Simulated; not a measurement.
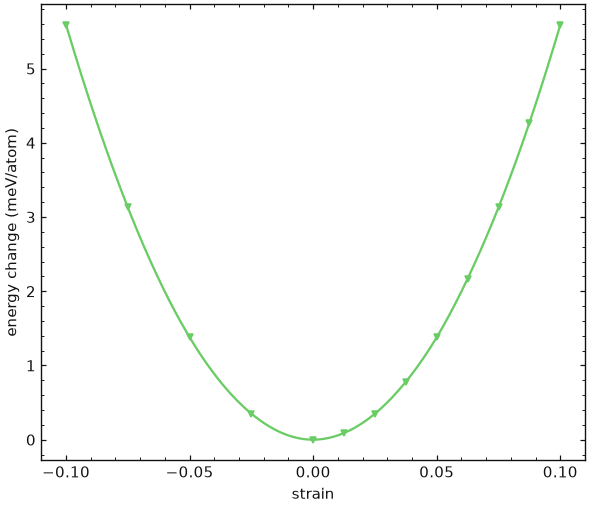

Plotted: energy change against strain for KBr, space group Fm-3m (No. 225).

Structure:
```
CELL_PARAMETERS angstrom
0.00000 3.27488 3.27488
3.27488 0.00000 3.27488
3.27488 3.27488 0.00000
ATOMIC_POSITIONS crystal
K 0.00000 0.00000 0.00000
Br 0.50000 0.50000 0.50000
```

How it was computed, with an electronic-structure code: homogeneous strain of a crystal along one Voigt pattern with engineering shear, fractional coordinates fixed, by plane-wave density functional theory with PAW datasets, free energies less that of the undisturbed cell, pressure positive in compression; scalar-relativistic. Level: PBEsol, no spin polarisation.

wave cutoff 420 eV; k mesh 6×6×6; occupations Gaussian; smearing width 0.05 eV; k shift (0, 0, 0) (mesh steps); start relaxed; strain pattern (0, 0, 0, 1, 0, 0) (xx yy zz yz xz xy with engineering shear).

The points at strain −0.075, −0.025, 0.05 and 0.1 follow from computed ones by symmetry.

From this curve and the settings, what does the calculation give for the tensile stress summed over the strain pattern, pressure and gap on the k mesh at the same points?

The tensile stress summed over the strain pattern rises from −0.517 GPa at strain −0.1000 to 0.517 GPa at 0.1000, and changes sign near 0.000. The pressure goes from −0.013 GPa at strain −0.1000 to −0.013 GPa at 0.1000, not monotonically, with a high of 0.005 GPa at 0.0000, and changes sign near −0.050 and 0.050. The gap on the k mesh stays open and runs from 4.184 eV at strain −0.1000 to 4.184 eV at 0.1000, with its largest value, 4.338 eV, at 0.0000.

```json
{"strain": "-0.1000", "tensile stress summed over the strain pattern (GPa)": "-0.517", "pressure (GPa)": "-0.013", "gap on the k mesh (eV)": "4.184"}
{"strain": "-0.0750", "tensile stress summed over the strain pattern (GPa)": "-0.383", "pressure (GPa)": "-0.005", "gap on the k mesh (eV)": "4.231"}
{"strain": "-0.0500", "tensile stress summed over the strain pattern (GPa)": "-0.253", "pressure (GPa)": "0.000", "gap on the k mesh (eV)": "4.272"}
{"strain": "-0.0250", "tensile stress summed over the strain pattern (GPa)": "-0.126", "pressure (GPa)": "0.004", "gap on the k mesh (eV)": "4.307"}
{"strain": "0.0000", "tensile stress summed over the strain pattern (GPa)": "0.000", "pressure (GPa)": "0.005", "gap on the k mesh (eV)": "4.338"}
{"strain": "0.0125", "tensile stress summed over the strain pattern (GPa)": "0.063", "pressure (GPa)": "0.004", "gap on the k mesh (eV)": "4.323"}
{"strain": "0.0250", "tensile stress summed over the strain pattern (GPa)": "0.126", "pressure (GPa)": "0.004", "gap on the k mesh (eV)": "4.307"}
{"strain": "0.0375", "tensile stress summed over the strain pattern (GPa)": "0.189", "pressure (GPa)": "0.002", "gap on the k mesh (eV)": "4.290"}
{"strain": "0.0500", "tensile stress summed over the strain pattern (GPa)": "0.253", "pressure (GPa)": "0.000", "gap on the k mesh (eV)": "4.272"}
{"strain": "0.0625", "tensile stress summed over the strain pattern (GPa)": "0.318", "pressure (GPa)": "-0.002", "gap on the k mesh (eV)": "4.252"}
{"strain": "0.0750", "tensile stress summed over the strain pattern (GPa)": "0.383", "pressure (GPa)": "-0.005", "gap on the k mesh (eV)": "4.231"}
{"strain": "0.0875", "tensile stress summed over the strain pattern (GPa)": "0.450", "pressure (GPa)": "-0.009", "gap on the k mesh (eV)": "4.208"}
{"strain": "0.1000", "tensile stress summed over the strain pattern (GPa)": "0.517", "pressure (GPa)": "-0.013", "gap on the k mesh (eV)": "4.184"}
```

Time and hardware: 9 of the runs behind this (PBEsol single point; inputs of 2 atoms) took 1.2 to 2.7 s of wall time each (median 2.7 s), on one thread (processor not recorded). The program was a development build.
